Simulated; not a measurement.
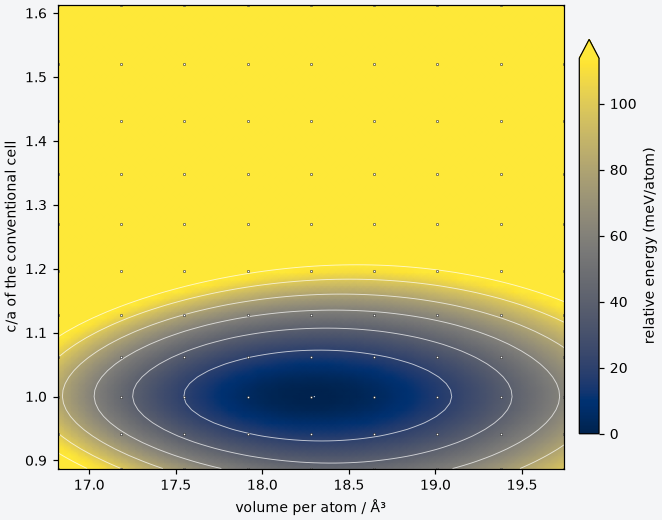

Ta (Im-3m, No. 229; 1 atom in the cell). The energy is mapped over volume and the cell's shape. The first coordinate is: volume per atom; the second: c/a of the conventional cell. Nothing is relaxed (symmetry fixes all fractional coordinates). The grid has 9 × 11 points. Points are written as (first, second). Energies are in meV/atom, from the lowest grid point. Computed with DFT PBE, scalar-relativistic, plane waves, PAW. Settings: cutoff 420 eV, k-mesh 20×20×20, gaussian smearing 0.15 eV, no spin polarisation.

In the figure: a smooth colour map with a few white contour lines, dots at the grid points, one colour for all values above the top of the scale. Between grid points the surface is interpolated.

Estimate the position of the minimum and the force constants in these coordinates.

Answer. The interpolated minimum is at volume per atom ≈ 18.294 Å³, c/a of the conventional cell ≈ 1.000. The curvatures there are about 0.067 eV/(Å³)² and 9.1 eV, with a cross term of about 0 eV/Å³ (per cell of 1 atoms). Round the minimum the two coordinates are nearly uncoupled.

PAW datasets: the set soft_1.

Timing: the run behind this took 5.2 min on one thread of AMD EPYC 9R45 (Zen 5). The command was `dft run input.yaml --threads 1 --pin off --max-ram 2048MiB --backend cpu --events-out ev --progress --plain --runs-dir out`. The host was shared with other jobs. The program was a development build.
